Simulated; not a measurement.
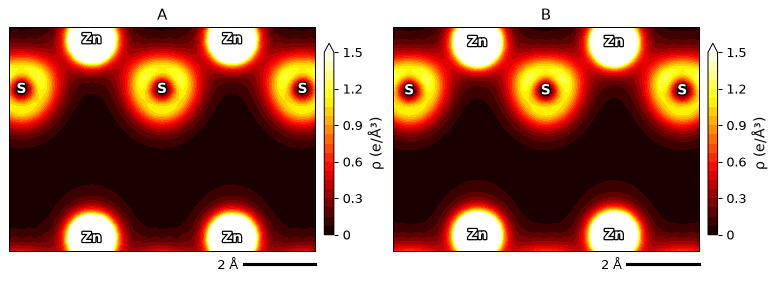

ZnS. The valence charge density (pseudo) of two cells that differ in size, on the (11̄0) plane of each (indices in the axes of the calculation cell), at one length scale and on one colour scale: A has 21.5 Å³ an atom and B 19.7.

Space group F-43m.

Theory: DFT r2SCAN, scalar-relativistic, plane waves, PAW.

The density is the valence pseudo-density of a PAW calculation; it isn't the true density close to the nuclei.

What changes from the larger cell to the smaller?

From the larger cell to the smaller, the shortest Zn–S contact goes from 2.41 to 2.34 Å, and the density at its midpoint from 0.46 to 0.52 e/Å³; the pressure goes from −6 to −0.6 GPa; the Kohn–Sham gap goes from 2.3 eV to 2.7 eV.

Cost: of two timed runs behind this (r2SCAN single point; inputs of 2 atoms), the shorter took 9.1 s of wall time and the longer 9.4 s, on one thread of Intel Xeon at 2.5 GHz (Skylake/Cascade Lake). The hosts were shared, and the program was a development build.
